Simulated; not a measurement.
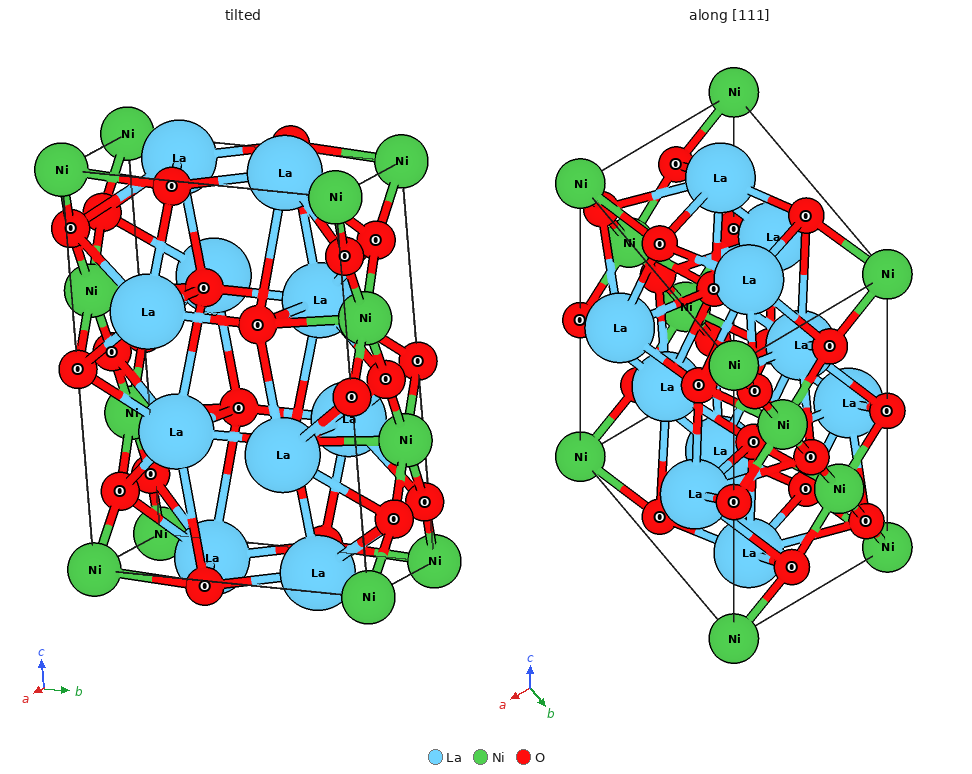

Crystal structure, ball-and-stick style, seen slightly off an axis and along [111]. The unit cell is outlined; an atom on or near a face, edge or corner is repeated at each equivalent position.

Description:

The stoichiometry is La2NiO4. There is no symmetry operation other than the lattice translations (P1). It is a distorted form of a body-centred tetragonal structure, space group I4/mmm (No. 139) within 0.60 Å: K₂NiF₄ type. The cell has 21 atoms, namely 6 La, 3 Ni, 12 O.

Origin of the cell: a structure as deposited in the Crystallography Open Database. The atoms were relaxed in a fixed cell with DFT PBE+U, scalar-relativistic, plane waves, PAW.

Run time: the PBE+U relaxation behind this (21 atoms in its input) took 8.2 min (wall time) on 8 threads of Arm Neoverse V1, with a peak memory of 2.3 GiB. The host was shared, and the program was a development build.
